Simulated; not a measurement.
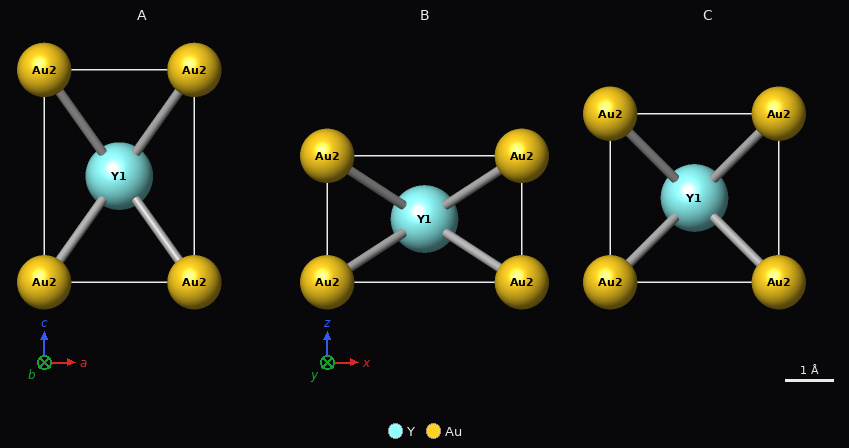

A scan of a crystal of YAu (Pm-3m): the ratio of the cell's length along z to its lengths across, counted as 1 for the reference, is changed at fixed volume (a tetragonal or Bain path), with the atoms kept at their fractional coordinates. x, y and z are the Cartesian axes of the input. The picture is a ball-and-stick view of the cell of the calculation, seen along the b axis.

Method: DFT PBEsol, scalar-relativistic, plane waves, PAW. Settings: plane-wave cutoff 420 eV; k-point mesh 16 × 16 × 16; occupations gaussian; smearing width 0.15 eV; no spin polarisation. Energies (free energies at the smearing named) are counted from the cell as listed in its source, which wasn't relaxed.

Rank the frames from lowest to highest energy.

Lowest first: C (the relative ratio 1.00, 0 meV/atom), A (the relative ratio 1.414, 239 meV/atom), B (the relative ratio 0.65, 584 meV/atom). Over the whole scan: of the computed points the lowest is at the relative ratio 1.00, 0 meV/atom. The unrelaxed reference is under a pressure of −0.7 GPa. The distortion takes the space group from Pm-3m to P4/mmm. At the relative ratio 1.50 the cell of the drawing goes a 3.559 → 3.109 Å, b 3.559 → 3.109 Å, c 3.559 → 4.664 Å.

Cost: 13 of the runs behind this (PBEsol single point; inputs of 2 atoms) took 6.2 to 24 s of wall time each (median 16 s), on one thread of Arm Neoverse V1. Launch command: `dft run input.yaml --threads 1 --pin off --max-ram 2560MiB --backend cpu --events-out ev --progress --plain --runs-dir out`. The hosts were shared, and the program was a development build.
